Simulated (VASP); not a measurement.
# Energy of RbYS2 along an even scaling of the cell

System: RbYS2 (R-3m, 4 atoms in the cell).
Method: Kohn-Sham DFT of a periodic cell, PBE, VASP PAW PBE potentials, recommended, no spin polarisation (VASP 6.6.1).

The 7 runs differ only in the geometry, by an even scaling of the cell at fixed fractional positions. The structure derives from an entry of the Crystallography Open Database.

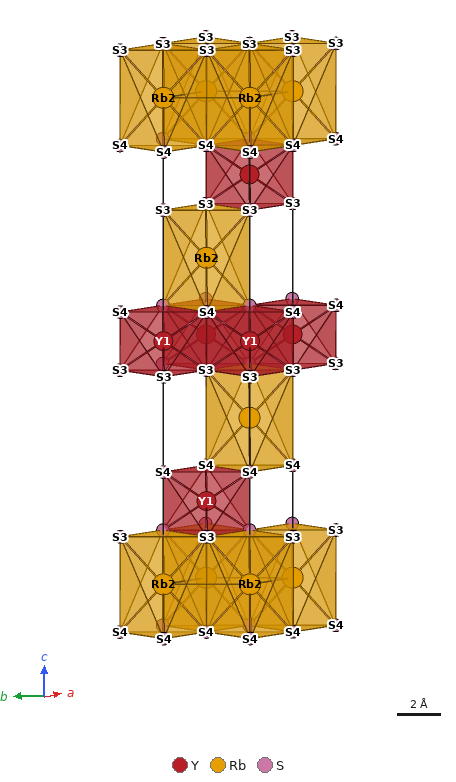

Figure 1. The structure of run 4 (polyhedral view of the cell 3 times as large as that of the calculation, set on its symmetry axes, seen at an oblique angle; polyhedra are completed across the faces of the cell; atoms are numbered from 1 in the order of the input).

## INCAR of run 4
```
ALGO = Normal
EDIFF = 1E-7
ENCUT = 520
GGA = PE
ISIF = 2
ISMEAR = -1
LASPH = T
LCHARG = F
LREAL = F
LWAVE = F
NBANDS = 24
NELM = 60
PREC = Accurate
SIGMA = 0.05
```

## KPOINTS of run 4
```
k-points
0
Gamma
  8 8 8
```

## POSCAR of run 4
```
RbYS2
1.0
    2.0222000000      1.1675177144      7.6089000000
   -2.0222000000      1.1675177144      7.6089000000
    0.0000000000     -2.3350354287      7.6089000000
Y Rb S
1 1 2
Direct
    0.5000000000      0.5000000000      0.5000000000
    0.0000000000      0.0000000000      0.0000000000
    0.7691000000      0.7691000000      0.7691000000
    0.2309000000      0.2309000000      0.2309000000
```

Command:
```bash
cat potpaw_PBE.64/Y_sv/POTCAR potpaw_PBE.64/Rb_sv/POTCAR potpaw_PBE.64/S/POTCAR > POTCAR
mpirun -np 1 vasp_std > vasp.out
```

Lattice vectors (Å) and fractional positions of run 4:
```
   2.022200    1.167518    7.608900
  -2.022200    1.167518    7.608900
   0.000000   -2.335035    7.608900
Y   0.500000  0.500000  0.500000
Rb  0.000000  0.000000  0.000000
S   0.769100  0.769100  0.769100
S   0.230900  0.230900  0.230900
```

Run 6 has the same physical settings and fractional positions; its lattice vectors (Å) are:
```
   2.048811    1.182882    7.709029
  -2.048811    1.182882    7.709029
   0.000000   -2.365763    7.709029
```

## Results, with one run withheld

| run | volume per atom (Å³) | free energy per atom, from the lowest run given (meV) | pressure (GPa) | gap on the mesh (eV) |
| --- | --- | --- | --- | --- |
| 1 | 25.330 | 35.42 | 5.32 | 2.21 |
| 2 | 25.869 | 19.96 | 3.85 | 2.24 |
| 3 | 26.407 | 9.20 | 2.52 | 2.27 |
| 4 | 26.946 | 2.69 | 1.32 | 2.30 |
| 5 | 27.485 | 0.00 | 0.25 | 2.33 |
| 6 | 28.024 | ? | ? | ? |
| 7 | 28.563 | 4.66 | −1.61 | 2.37 |

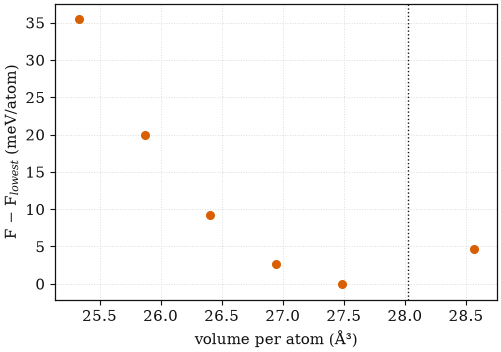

Figure 2. Free energy per atom of the runs given; the dotted line marks run 6.

Estimate the energy of run 6 from the others.

A cubic polynomial in V^(−2/3) (the Birch–Murnaghan form), fitted to the 6 runs given, misses them by at most 0.01 meV per atom. With x = V^(−2/3) − 0.11185 Å⁻², it reads F = 4.7859 + 4046.8 x + 8.3667e+05 x² + 8.7656e+05 x³ (meV per atom). At run 6 it gives 0.77 meV per atom, and the run itself gives 0.77. The slope of the fit gives a pressure −dF/dV of −0.71 GPa there, and the run prints −0.73 GPa. The fit has its minimum at 27.627 Å³ per atom, where V d²F/dV² gives 51.2 GPa. Cell shape and fractional positions are held, so this is the stiffness under even scaling; the relaxed bulk modulus wasn't computed. The gap on the mesh goes, without turning, from 2.21 eV in run 1 to 2.37 eV in run 7; run 6 has 2.35 eV. These are gaps of this functional on this mesh, which can miss the band edges; they aren't the measured gap.

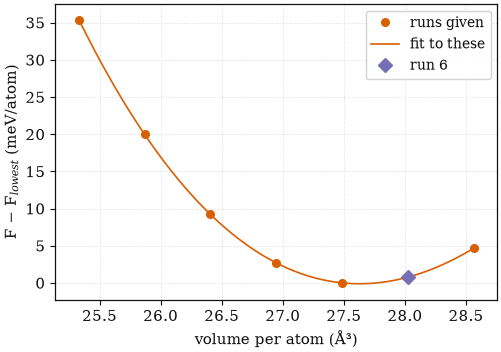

Figure 3. The fit and the withheld run.

## OSZICAR and lines of OUTCAR (run 6)
```
N       E                     dE             d eps       ncg     rms          rms(c)
DAV:   1     0.170894205434E+03    0.17089E+03   -0.14739E+04  3120   0.121E+03
DAV:   2    -0.121054370607E+02   -0.18300E+03   -0.17283E+03  4072   0.254E+02
DAV:   3    -0.247548745593E+02   -0.12649E+02   -0.12563E+02  5192   0.557E+01
DAV:   4    -0.252181209311E+02   -0.46325E+00   -0.46235E+00  4712   0.934E+00
DAV:   5    -0.252273071147E+02   -0.91862E-02   -0.91856E-02  4600   0.116E+00    0.250E+01
DAV:   6    -0.232062198875E+02    0.20211E+01   -0.38098E+00  3504   0.822E+00    0.207E+01
DAV:   7    -0.231465406194E+02    0.59679E-01   -0.18010E+00  4568   0.574E+00    0.899E+00
DAV:   8    -0.231160084392E+02    0.30532E-01   -0.43604E-01  3680   0.317E+00    0.164E+00
DAV:   9    -0.231063348217E+02    0.96736E-02   -0.49387E-02  3792   0.105E+00    0.337E-01
DAV:  10    -0.231068272461E+02   -0.49242E-03   -0.35149E-03  4232   0.297E-01    0.313E-01
DAV:  11    -0.231071701777E+02   -0.34293E-03   -0.81677E-04  4680   0.165E-01    0.118E-01
DAV:  12    -0.231072702355E+02   -0.10006E-03   -0.12278E-04  4232   0.612E-02    0.419E-02
DAV:  13    -0.231073037390E+02   -0.33504E-04   -0.62467E-05  3696   0.455E-02    0.197E-02
DAV:  14    -0.231073042275E+02   -0.48850E-06   -0.44284E-06  4296   0.102E-02    0.165E-02
DAV:  15    -0.231073042229E+02    0.46480E-08   -0.39071E-07  3984   0.365E-03
   1 F= -.23107304E+02 E0= -.23107304E+02  d E =-.192798E-10
[... from OUTCAR:]
  free energy    TOTEN  =       -23.10730422 eV
  energy without entropy =      -23.10730422  energy(sigma->0) =      -23.10730422
 E-fermi :   2.7074     XC(G=0):  -8.7310     alpha+bet : -9.0330
  free  energy   TOTEN  =       -23.1073042229 eV
  energy  without entropy=      -23.1073042229  energy(sigma->0) =      -23.10730422
```

Wall time of the runs with 4 atoms in the input: PBE single point, 6.9 min; PBE equation of state (6 runs), 6 to 7.7 min each. They ran on one MPI rank of AMD EPYC 9R45 (Zen 5). This isn't a like-for-like benchmark. The hosts were shared, so the times are rough.
